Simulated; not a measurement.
System: TiRu, space group Pm-3m (No. 221), 2 atoms in the cell.

```yaml
crystal:
  lattice:
    - [3.06700, 0.00000, 0.00000]
    - [0.00000, 3.06700, 0.00000]
    - [0.00000, 0.00000, 3.06700]
  atoms:
    - { symbol: Ti, position: [0.50000, 0.50000, 0.50000] }
    - { symbol: Ru, position: [0.00000, 0.00000, 0.00000] }
```

Computed with an electronic-structure code: DFT, PBE, all-electron LAPW, scalar-relativistic, no spin polarisation, 13×13×13 k mesh, Fermi-Dirac smearing of 0.08 eV.

Predict the main features of the band structure and density of states. The path is Γ–X–M–Γ–R–X–R–M.

A metal: 3 bands cross the Fermi level along this path. Bands cross the Fermi level on Γ–X, X–M, M–Γ, R–X, X–R and R–M, and not on Γ–R. At X the nearest levels lie 0.61 eV below and 0.59 eV above the Fermi level. The density of states at the Fermi level is about 0.52 per eV and cell (mean within 0.25 eV), or 0.26 per atom.

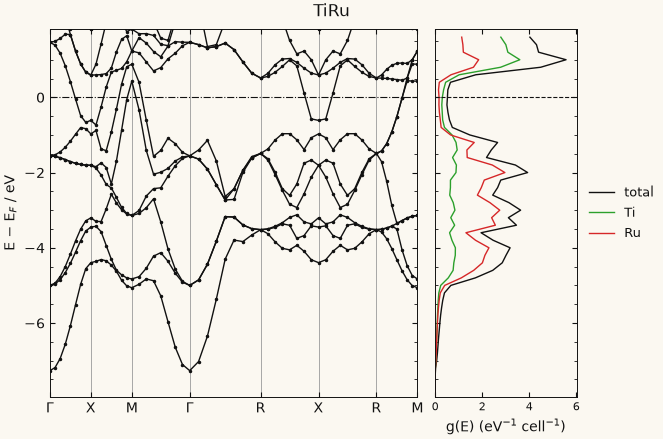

Band structure and density of states. Energies are counted from the Fermi level. The path runs straight from each named point to the next. The partial curves are projected on atomic shells.

The run behind this (2 atoms in its input) took 12 s on one thread (processor not recorded). The program was a development build.
